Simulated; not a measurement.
## ScCuO2: band-structure calculation (part 1 of 2)

The run: band-structure calculation of ScCuO2 (R-3m, 4 atoms in the cell). Method and program: DFT, HSE06, plane waves, PAW, no spin polarisation (unnamed code).

The structure derives from an entry of the Crystallography Open Database. The geometry comes from this level: r2SCAN. Figures and captions count atoms from 1; the log counts them from 0 in places.

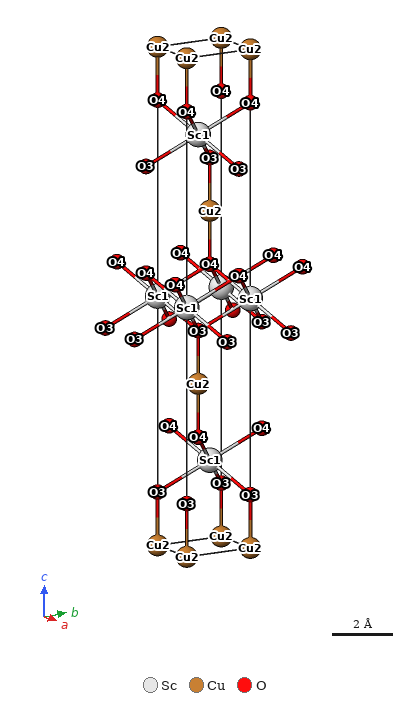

*The input geometry (ball-and-stick view of the cell 3 times as large as that of the calculation, set on its symmetry axes, seen slightly off an axis; bonded neighbours outside the cell are drawn too; atoms are numbered from 1 in the order of the input).*

Input file
```yaml
crystal:
  lattice:
    - [1.6079303908, 0.928339044, 5.6768667801]
    - [-1.6079303908, 0.928339044, 5.6768667801]
    - [0.0, -1.8566780879, 5.6768667801]
  atoms:
    - { symbol: Sc, position: [0.5, 0.5, 0.5] }
    - { symbol: Cu, position: [0.0, 0.0, 0.0] }
    - { symbol: O, position: [0.106959832, 0.106959832, 0.106959832] }
    - { symbol: O, position: [0.893040168, 0.893040168, 0.893040168] }
kpoints:
  mp_grid: { grid: [6, 6, 6] }
  band_path:
    path:
      - [0.0, 0.0, 0.0]
      - [0.5, 0.5, 0.5]
      - [0.8155052536, 0.1844947464, 0.5]
      - [0.5, -0.1844947464, 0.1844947464]
      - [0.5, 0.0, 0.0]
      - [0.3422473732, -0.3422473732, 0.0]
      - [0.6577526268, 0.0, 0.3422473732]
      - [0.5, 0.0, 0.5]
      - [0.0, 0.0, 0.5]
    npoints: 1
hamiltonian:
  xc: hse06
scf:
  occupations: { method: fixed }
  n_extra_bands: 5
output:
  forces: true
  stress: true
  eigenvalues: true
```

Run on 2 threads of an x86-64 CPU, shared host.

Run as:
```bash
dft run input.yaml --threads 2 --pin off --max-ram 2211MiB --backend cpu --events-out ev --progress --plain --runs-dir out
```

Output
```
Warning: output.stress: scf.convergence.dr2_threshold = 1e-7 eV (the SCF's general default) is looser than the 4e-10 eV advised for a printed stress (1e-10 eV for each atom of the cell: 4). What an SCF threshold leaves in a stress goes as its square root, and in the free energy as the threshold itself, and one threshold admits the most on a small cell: of the crystals measured, under no hybrid functional and no lock of the moments, on runs that ended without the residual-converged pass, on stresses that held no estimate of that error, the worst erred by over 100 MPa in a component at 1e-7 eV an atom and by under 5 at 1e-10. Set scf.convergence.dr2_threshold to 4e-10 eV or tighter. The threshold is an SCF's pass mark: one that does not reach it within its budget of iterations ends unconverged, or closes short of it on a stop that the run arms, and scf.convergence.dr2_threshold's page says what that costs each kind of run
Warning: output.stress: scf.exx.energy_threshold = 1e-6 eV is looser than the 4e-8 eV advised for a stress under a hybrid functional (1e-8 eV for each atom of the cell: 4). Every SCF of the exchange loop can meet its threshold on dr2 while the loop round them stops early: no threshold on dr2 bounds what that leaves in the stress. Set scf.exx.energy_threshold to 4e-8 eV or tighter. The threshold is the loop's pass mark: a loop that does not reach it within its budget of cycles ends unconverged, and scf.exx.energy_threshold's page has the law
basis.fft_grid_basis auto: the FFT boxes are laid along the combinations [[1, 0, -1], [0, 1, -1], [0, 0, 1]] of the cell's own vectors, 3.216, 3.216 and 5.973 Å long. The dense box has 24×24×40 points. Along the cell's own vectors, as sized, it would have 40×40×40, 2.78 times as many. Of the 12 symmetry operations that the crystal satisfies within crystal.symmetry.tolerance (time reversal apart; of a slab, those that keep its plane) the dense box along the cell's own vectors carries 12, and the one as laid loses 8 of those. basis.fft_grid_basis: typed keeps the cell's own vectors: state it where this run's energies or levels are differenced outside the engine with another run's, or held beside a run that keeps those vectors.
scf.n_extra_bands = 5 over 21 filled bands (N_el = 42.0): the run solves 26 bands
Engine: dft, x86_64-unknown-linux-gnu
Pseudopotentials: kind: paw
Pseudopotential: Sc, paw, valence charge 11, recommended cutoff 420 eV (normal), Sc.paw
Pseudopotential: Cu, paw, valence charge 19, recommended cutoff 420 eV (normal), Cu.paw
Pseudopotential: O, paw, valence charge 6, recommended cutoff 420 eV (normal), O.paw
Functional definition: HSE06
  parameter a = 0.25
  parameter omega = 0.11/bohr
  exchange = pbe_x - a*pbe_x_sr(omega) + a*exact_x_sr(omega)
  correlation = pbe_c
davidson cushion auto → on  (no smearing: the cushion is to keep the highest requested band from converging to the state above it; pin scf.eigensolver.cushion to override)
Crystal: 4 atoms, lattice volume = 50.843 Å³
Basis set: ecut = 420 eV, 1003 PW (Γ), FFT grids on a1−a3, a2−a3, a3, exchange–correlation on 48×48×80 points (8 copies of the dense FFT grid, shifted against one another)
Bands: 26, of which v1, the nominal top of the filled ones, is band 21 counted from 1 (20 counted from 0)
Symmetry: 12 space group operations
Space group: R-3m (ITA 166), of the structure as read, at distance tolerance 3.7e-5 Å
k-points: 32 of 216
Non-local potential: Sc, projectors of the file, l = 0: 3, l = 1: 2, l = 2: 3, l = 3: 1
Non-local potential: Cu, projectors of the file, l = 0: 3, l = 1: 2, l = 2: 3, l = 3: 1
Non-local potential: O, projectors of the file, l = 0: 2, l = 1: 2, l = 2: 1
PAW form: soft (Blöchl's): semilocal exchange-correlation on the pseudo side does not see the compensation charge
PAW frozen core: Sc, regenerated for the run's functional, and the local potential with it (the file was generated under x = pbe(κ = 0.804, μ = 0.2195149727645171), c = pbe(β = 0.06672455060314922))
PAW frozen core: Cu, regenerated for the run's functional, and the local potential with it (the file was generated under x = pbe(κ = 0.804, μ = 0.2195149727645171), c = pbe(β = 0.06672455060314922))
PAW frozen core: O, regenerated for the run's functional, and the local potential with it (the file was generated under x = pbe(κ = 0.804, μ = 0.2195149727645171), c = pbe(β = 0.06672455060314922))
PAW one-centre angular grid: Sc, 590 points (default); XC on 64 Gauss nodes
PAW one-centre angular grid: Cu, 590 points (default); XC on 64 Gauss nodes
PAW one-centre angular grid: O, 110 points (default); XC on 96 Gauss nodes
Initial density: superposition of atomic densities (neutral atoms: chi_scale 0, normalization atom), corrected by the library's trained network
Initial wavefunctions: pseudopotential atomic-orbital guess
Functional: x = pbe(κ = 0.804, μ = 0.2195149727645171), c = pbe(β = 0.06672455060314922), warm-up for x = pbe(κ = 0.804, μ = 0.2195149727645171) + 0.25 (exact − pbe) at short range (hse, ω = 0.20786987370883472 Å⁻¹), c = pbe(β = 0.06672455060314922); HSE06 as pw.x's `hse` composes it (authors' and Libxc's form: `xc: wpbeh`)
SCF iter   1: F=—  HF=-9900.373804 eV  |F-HF|=—  |Δ(HF+E_count)|=         —  Δρ=1.34e-3  dr2=3.83e-4  ethr=1.77e-3  ⟨swp⟩=2.1  Hψ=5459  notcnv=0
preconditioner: auto → none  [insulator: Δε(μ)=2.218 eV  Ē_g=13.442 eV  n_scr=16 (ndim 8)  ℏωp=29.5 eV  f_vac=0.016]
SCF iter   2: F=—  HF=-9900.374501 eV  |F-HF|=—  |Δ(HF+E_count)|=   6.97e-4  Δρ=1.32e-3  dr2=5.57e-4  ethr=9.13e-7  ⟨swp⟩=4.3  Hψ=2971  notcnv=0  defer=3
SCF iter   3: F=-9900.374469 eV  HF=-9900.374474 eV  |F-HF|=5.14e-6  |Δ(HF+E_count)|=   2.73e-5  Δρ=6.59e-4  dr2=1.18e-4  ethr=9.13e-7  ⟨swp⟩=4.0  Hψ=2218  notcnv=0
SCF 1 stopped early in 3 iterations: F = -9900.374469 eV  dr2 = 1.18e-4
  greatest PAW one-centre occupation: 1.000 electrons in one spin orbital (limit 2), on the Cu atom at site 1 (counted from 0), in its partial waves of l = 0
Initial density: handed on by an earlier stage of this run
Initial wavefunctions: those handed on with the density
Functional: x = pbe(κ = 0.804, μ = 0.2195149727645171) + 0.25 (exact − pbe) at short range (hse, ω = 0.20786987370883472 Å⁻¹), c = pbe(β = 0.06672455060314922); HSE06 as pw.x's `hse` composes it (authors' and Libxc's form: `xc: wpbeh`)
Exchange kernel: α = 0.2500, screened, ω = 0.2079 Å⁻¹, Wigner–Seitz truncation, v(0) = 1044.7287 eV·Å³, q-mesh 6×6×6, nearest image of the exchange supercell L = 19.30 Å, pair-density grid 20×20×40, without the augmentation charges, whose exchange is taken in its separable form by FFT convolution over the k-point mesh (the finest that the files' search goes to), smooth part of the exact exchange by density-matrix convolution
Frozen-core exchange: fock
SCF iter   1: F=—  HF=-9899.742695 eV  |F-HF|=—  |Δ(HF+E_count)|=         —  Δρ=3.78e-2  dr2=6.31e-1  ethr=2.82e-6  ⟨swp⟩=7.2  Hψ=4367  notcnv=0
preconditioner: auto → none  [insulator: Δε(μ)=4.314 eV  Ē_g=16.512 eV  n_scr=16 (ndim 8)  ℏωp=29.5 eV  f_vac=0.016]
SCF iter   2: F=—  HF=-9899.751520 eV  |F-HF|=—  |Δ(HF+E_count)|=   8.82e-3  Δρ=4.04e-2  dr2=5.99e-1  ethr=2.82e-6  ⟨swp⟩=5.0  Hψ=3859  notcnv=0
SCF iter   3: F=—  HF=-9899.603861 eV  |F-HF|=—  |Δ(HF+E_count)|=   1.48e-1  Δρ=8.64e-3  dr2=2.85e-2  ethr=2.82e-6  ⟨swp⟩=5.0  Hψ=3564  notcnv=0
SCF iter   4: F=—  HF=-9899.631466 eV  |F-HF|=—  |Δ(HF+E_count)|=   2.76e-2  Δρ=6.23e-3  dr2=1.73e-2  ethr=2.82e-6  ⟨swp⟩=3.9  Hψ=2740  notcnv=0
SCF iter   5: F=—  HF=-9899.627644 eV  |F-HF|=—  |Δ(HF+E_count)|=   3.82e-3  Δρ=7.53e-4  dr2=3.76e-4  ethr=2.82e-6  ⟨swp⟩=4.0  Hψ=2915  notcnv=0
SCF iter   6: F=—  HF=-9899.628565 eV  |F-HF|=—  |Δ(HF+E_count)|=   9.21e-4  Δρ=1.03e-3  dr2=3.93e-4  ethr=5.78e-7  ⟨swp⟩=3.8  Hψ=2419  notcnv=0
iter 7 solved again at ethr=4.58e-8 eV; its pass at ethr=5.78e-7 eV (dr2=1.93e-5 eV) is discarded
SCF iter   7: F=—  HF=-9899.628465 eV  |F-HF|=—  |Δ(HF+E_count)|=   1.00e-4  Δρ=2.37e-4  dr2=2.52e-5  ethr=4.58e-8  ⟨swp⟩=2.2  Hψ=4102  notcnv=0
SCF iter   8: F=-9899.628459 eV  HF=-9899.628460 eV  |F-HF|=3.09e-7  |Δ(HF+E_count)|=   5.17e-6  Δρ=6.29e-5  dr2=6.86e-6  ethr=4.58e-8  ⟨swp⟩=3.2  Hψ=2030  notcnv=0
SCF 2 stopped early in 8 iterations: F = -9899.628459 eV  dr2 = 6.86e-6
  Residual-converged pass: ⟨swp⟩=4.0  Hψ=2541  notcnv=0  max |occ|·‖R‖ = 6.5e-6 eV (tolerance 6.7e-6 eV)  dr2=6.89e-6  dr2_onsite=2.61e-7  max |Δocc| = 0.0e0
hybrid outer 1: dexx = +3.430e-2 eV, tail = 1.22e-4 eV
Exchange kernel: α = 0.2500, screened, ω = 0.2079 Å⁻¹, Wigner–Seitz truncation, v(0) = 1044.7287 eV·Å³, q-mesh 6×6×6, nearest image of the exchange supercell L = 19.30 Å, pair-density grid 20×20×40, without the augmentation charges, whose exchange is taken in its separable form by FFT convolution over the k-point mesh (the finest that the files' search goes to), smooth part of the exact exchange by density-matrix convolution
Frozen-core exchange: fock
SCF iter   1: F=—  HF=-9899.628187 eV  |F-HF|=—  |Δ(HF+E_count)|=         —  Δρ=2.58e-4  dr2=2.09e-5  ethr=1.46e-6  ⟨swp⟩=3.0  Hψ=1977  notcnv=0
preconditioner: auto → none  [insulator: Δε(μ)=3.594 eV  Ē_g=11.623 eV  n_scr=16 (ndim 8)  ℏωp=26.6 eV  f_vac=0.023]
SCF iter   2: F=—  HF=-9899.628185 eV  |F-HF|=—  |Δ(HF+E_count)|=   2.01e-6  Δρ=4.59e-5  dr2=9.66e-7  ethr=4.34e-8  ⟨swp⟩=3.8  Hψ=2386  notcnv=0
SCF iter   3: F=—  HF=-9899.628187 eV  |F-HF|=—  |Δ(HF+E_count)|=   2.27e-6  Δρ=4.58e-5  dr2=5.81e-7  ethr=1.33e-9  ⟨swp⟩=4.0  Hψ=2627  notcnv=0  defer=1
SCF iter   4: F=—  HF=-9899.628187 eV  |F-HF|=—  |Δ(HF+E_count)|=   1.00e-7  Δρ=8.39e-6  dr2=2.98e-8  ethr=1.25e-9  ⟨swp⟩=3.0  Hψ=1955  notcnv=0
SCF iter   5: F=—  HF=-9899.628187 eV  |F-HF|=—  |Δ(HF+E_count)|=   1.01e-7  Δρ=6.58e-6  dr2=1.67e-8  ethr=3.01e-11  ⟨swp⟩=4.5  Hψ=2702  notcnv=0  defer=2
SCF iter   6: F=—  HF=-9899.628187 eV  |F-HF|=—  |Δ(HF+E_count)|=   5.40e-9  Δρ=1.02e-6  dr2=1.09e-9  ethr=3.01e-11  ⟨swp⟩=3.0  Hψ=2153  notcnv=0
SCF iter   7: F=-9899.628187 eV  HF=-9899.628187 eV  |F-HF|=2.29e-10  |Δ(HF+E_count)|=   5.46e-9  Δρ=1.11e-6  dr2=5.01e-10  ethr=2.20e-12 (applied; sched 1.00e-12)  ⟨swp⟩=4.8  Hψ=2784  notcnv=0
SCF 3 converged in 7 iterations: F = -9899.628187 eV  dr2 = 5.01e-10
  Residual-converged pass: ⟨swp⟩=2.1  Hψ=1681  notcnv=0  max |occ|·‖R‖ = 5.6e-7 eV (tolerance 6.3e-7 eV)  dr2=5.03e-10  dr2_onsite=2.85e-10  max |Δocc| = 0.0e0
  greatest PAW one-centre occupation: 1.000 electrons in one spin orbital (limit 2), on the Cu atom at site 1 (counted from 0), in its partial waves of l = 1
hybrid outer 2: dexx = +3.126e-6 eV, tail = 7.17e-8 eV, Δε = 7.74e-3 eV (about 2.30e-4 eV left of the loop's levels), ΔF = 2.56e-3 eV/Å (tail 1.05e-3)
Exchange kernel: α = 0.2500, screened, ω = 0.2079 Å⁻¹, Wigner–Seitz truncation, v(0) = 1044.7287 eV·Å³, q-mesh 6×6×6, nearest image of the exchange supercell L = 19.30 Å, pair-density grid 20×20×40, without the augmentation charges, whose exchange is taken in its separable form by FFT convolution over the k-point mesh (the finest that the files' search goes to), smooth part of the exact exchange by density-matrix convolution
Frozen-core exchange: fock
SCF iter   1: F=—  HF=-9899.628188 eV  |F-HF|=—  |Δ(HF+E_count)|=         —  Δρ=3.43e-6  dr2=3.73e-9  ethr=8.54e-10  ⟨swp⟩=3.8  Hψ=2014  notcnv=0
preconditioner: auto → none  [insulator: Δε(μ)=3.597 eV  Ē_g=11.624 eV  n_scr=16 (ndim 8)  ℏωp=26.6 eV  f_vac=0.023]
SCF iter   2: F=-9899.628188 eV  HF=-9899.628188 eV  |F-HF|=3.37e-10  |Δ(HF+E_count)|=  6.49e-10  Δρ=1.20e-6  dr2=1.25e-9  ethr=6.75e-12  ⟨swp⟩=3.6  Hψ=2503  notcnv=0
SCF 4 converged in 2 iterations: F = -9899.628188 eV  dr2 = 1.25e-9
  Residual-converged pass: ⟨swp⟩=2.1  Hψ=1697  notcnv=0  max |occ|·‖R‖ = 1.3e-6 eV (tolerance 1.3e-6 eV)  dr2=1.25e-9  dr2_onsite=1.40e-10  max |Δocc| = 0.0e0
```

Cost: the HSE06 single point behind this (4 atoms in its input) needed 2.4 min of wall time on 2 threads (processor not recorded). The unnamed code was a development build.
